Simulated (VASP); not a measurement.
**A series of single points on LuN**

System: LuN (Fm-3m, 2 atoms in the cell).
Method: Kohn-Sham DFT of a periodic cell, PBE, VASP PAW PBE potentials, recommended, no spin polarisation (VASP 6.6.1).

The 7 runs differ only in the geometry, by an even scaling of the cell at fixed fractional positions. The structure derives from an entry of the Crystallography Open Database.

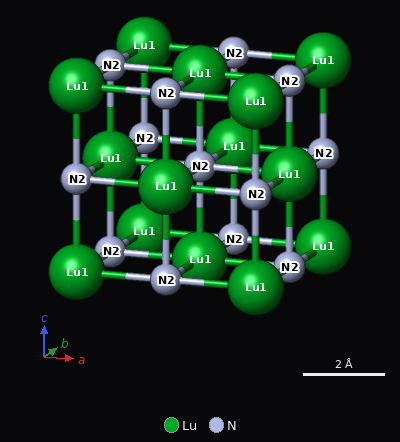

Figure 1. The structure of run 4 (ball-and-stick view of the cell 4 times as large as that of the calculation, set on its symmetry axes, seen slightly off an axis; atoms are numbered from 1 in the order of the input).

## INCAR of run 4
```
PREC     = Accurate       # precision mode
ENCUT    = 520            # plane-wave cutoff, eV
EDIFF    = 1E-7           # SCF threshold, eV
ISMEAR   = -1             # smearing method
SIGMA    = 0.05           # smearing width, eV
LREAL    = F              # projectors in reciprocal space
LASPH    = T              # aspherical terms in the spheres
NELM     = 100            # most SCF steps
ALGO     = Normal         # electronic algorithm
ISIF     = 2              # what is computed and relaxed
LWAVE    = F              # write WAVECAR
LCHARG   = F              # write CHGCAR
GGA      = PE             # functional
NBANDS   = 22             # bands
```

## KPOINTS of run 4
```
Automatic mesh
0
Gamma
  10 10 10
```

## POSCAR of run 4
```
LuN
1.0
    0.0000000000      2.3830000000      2.3830000000
    2.3830000000      0.0000000000      2.3830000000
    2.3830000000      2.3830000000      0.0000000000
Lu N
1 1
Direct
    0.0000000000      0.0000000000      0.0000000000
    0.5000000000      0.5000000000      0.5000000000
```

Command:
```bash
cat potpaw_PBE.64/Lu/POTCAR potpaw_PBE.64/N/POTCAR > POTCAR
mpirun -np 1 vasp_std > vasp.out
```

Run 6 has the same physical settings and fractional positions; its lattice vectors (Å) are:
```
   0.000000    2.414359    2.414359
   2.414359    0.000000    2.414359
   2.414359    2.414359    0.000000
```

## Results, with one run withheld

| run | volume per atom (Å³) | free energy per atom, from the lowest run given (meV) | pressure (GPa) | gap on the mesh (eV) |
| --- | --- | --- | --- | --- |
| 1 | 12.720 | 32.43 | 12.67 | 0.00 |
| 2 | 12.991 | 14.70 | 8.14 | 0.00 |
| 3 | 13.262 | 4.13 | 4.14 | 0.00 |
| 4 | 13.532 | 0.00 | 0.53 | 0.00 |
| 5 | 13.803 | 1.70 | −2.75 | 0.00 |
| 6 | 14.074 | ? | ? | ? |
| 7 | 14.344 | 20.43 | −8.41 | 0.09 |

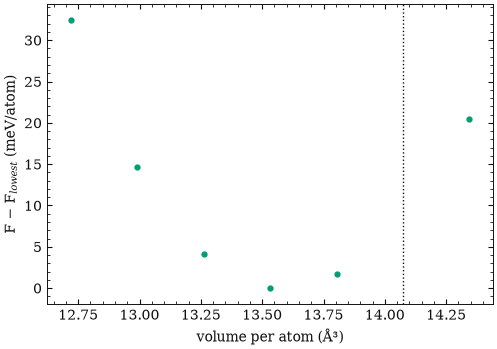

Figure 2. Free energy per atom of the runs given; the dotted line marks run 6.

What should run 6 give?

A cubic polynomial in V^(−2/3) (the Birch–Murnaghan form), fitted to the 6 runs given, misses them by at most 0.01 meV per atom. With x = V^(−2/3) − 0.17704 Å⁻², it reads F = 0.9171 + 1466.7 x + 5.2492e+05 x² − 23286 x³ (meV per atom). At run 6 it gives 8.69 meV per atom, and the run itself gives 8.68. The slope of the fit gives a pressure −dF/dV of −5.60 GPa there, and the run prints −5.72 GPa. The two needn't agree exactly: the fit is approximate, and the printed stress carries an error of its own. The fit has its minimum at 13.585 Å³ per atom, where V d²F/dV² gives 170 GPa: the bulk modulus at this level, since symmetry fixes the shape and the positions. The gap on the mesh lies between 0.00 eV (run 1) and 0.09 eV (run 7); run 6 has 0.03 eV. These are gaps of this functional on this mesh, which can miss the band edges; they aren't the measured gap.

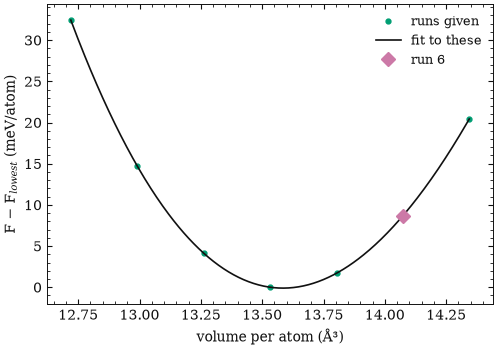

Figure 3. The fit and the withheld run.

## OSZICAR and lines of OUTCAR (run 6)
```
N       E                     dE             d eps       ncg     rms          rms(c)
DAV:   1     0.133370689304E+03    0.13337E+03   -0.12234E+04  2746   0.463E+03
DAV:   2    -0.555736505359E+01   -0.13893E+03   -0.13014E+03  2358   0.493E+02
DAV:   3    -0.184160111644E+02   -0.12859E+02   -0.12670E+02  2332   0.976E+01
DAV:   4    -0.188276155109E+02   -0.41160E+00   -0.40979E+00  2564   0.165E+01
DAV:   5    -0.188424543386E+02   -0.14839E-01   -0.14838E-01  2520   0.312E+00    0.106E+01
DAV:   6    -0.164603811490E+02    0.23821E+01   -0.49147E+00  3088   0.559E+01    0.473E+00
DAV:   7    -0.164062734310E+02    0.54108E-01   -0.12412E+00  3166   0.172E+01    0.277E+00
DAV:   8    -0.163815863031E+02    0.24687E-01   -0.16019E-01  2430   0.330E+00    0.547E-01
DAV:   9    -0.163794190211E+02    0.21673E-02   -0.12883E-02  2970   0.162E+00    0.209E-01
DAV:  10    -0.163798352137E+02   -0.41619E-03   -0.17047E-03  3162   0.671E-01    0.825E-02
DAV:  11    -0.163798181903E+02    0.17023E-04   -0.13891E-04  3388   0.256E-01    0.119E-02
DAV:  12    -0.163798217934E+02   -0.36031E-05   -0.21616E-05  3100   0.521E-02    0.102E-02
DAV:  13    -0.163798201700E+02    0.16234E-05   -0.41470E-06  3012   0.425E-02    0.107E-03
DAV:  14    -0.163798200706E+02    0.99446E-07   -0.39829E-07  2384   0.487E-03
   1 F= -.16379820E+02 E0= -.16379577E+02  d E =-.485806E-03
[... from OUTCAR:]
  free energy    TOTEN  =       -16.37982007 eV
  energy without entropy =      -16.37933426  energy(sigma->0) =      -16.37957717
 E-fermi :   3.3211     XC(G=0): -12.2307     alpha+bet :-11.9464
  free  energy   TOTEN  =       -16.3798200706 eV
  energy  without entropy=      -16.3793342644  energy(sigma->0) =      -16.37957717
```

Wall times with 2 atoms in the input: PBE single point, 21 s; PBE equation of state (5 runs), 23 to 26 s each. They ran on one MPI rank of AMD EPYC 9R45 (Zen 5). Each time covers all that its run computed. The hosts were shared with other jobs.
